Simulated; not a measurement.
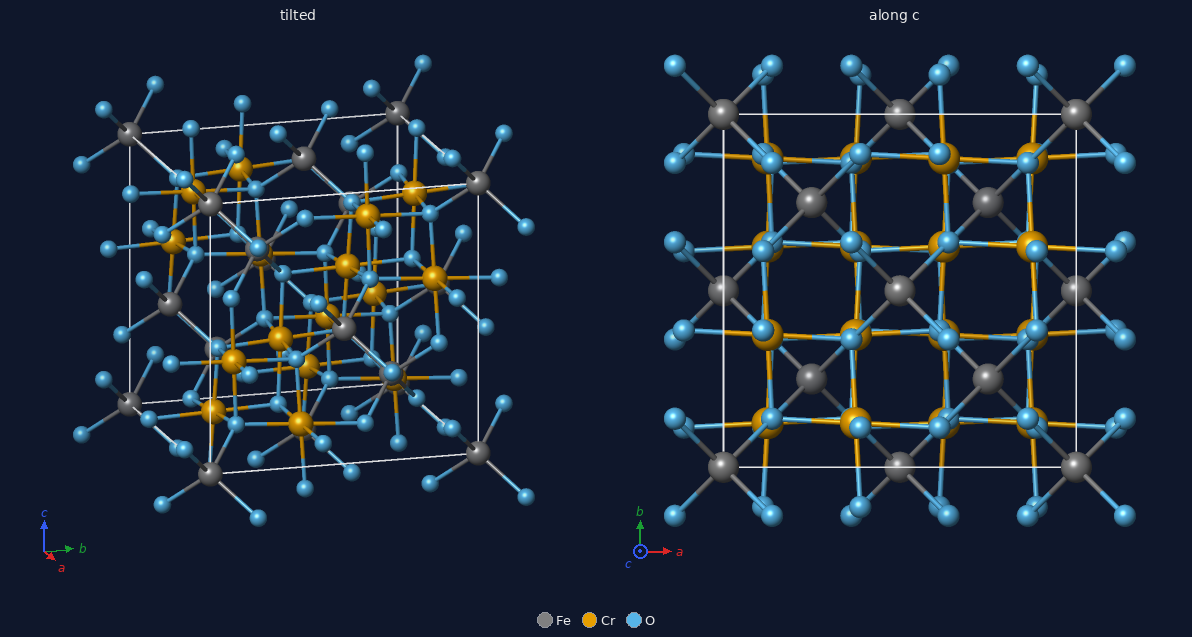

Shown here is a ball-and-stick view of the crystal, taken slightly off an axis and along the c axis. The conventional unit cell is outlined; an atom on or near a face, edge or corner is repeated at each equivalent position. A few atoms beyond the faces are included.

The cell measures a = 8.397 Å, b = 8.397 Å, c = 8.397 Å, α = 90.00°, β = 90.00°, γ = 90.00°.

The composition is Cr₂FeO₄.

Lattice type?

Face-centred cubic.

State the space group and its number.

Fd-3m (No. 227), with Fe on 8a, Cr on 16d and O on 32e.

Which prototype does it follow?

Spinel.

How is Fe coordinated?

Four O in a tetrahedral arrangement at about 2.0 Å. Some metal-metal contacts may not be counted.

Describe the bonded network.

The bonds build a three-dimensional framework.

Note that this is a structure as deposited in the Crystallography Open Database, scaled to 100.7 % of the listed volume, and that it hasn't been relaxed. It was the input of a calculation with the program.

At this level of theory the cell isn't at rest (compressed, at 6 GPa), so its distances can differ from those at equilibrium, the more so the softer the solid.

The run behind this (14 atoms in its input) took 58 s on 2 threads of AMD EPYC 9R45 (Zen 5). Command: `dft run input.yaml --threads 2 --pin off --max-ram 5120MiB --backend cpu --events-out ev --progress --plain --runs-dir out`. The host was shared, and the program was a development build.
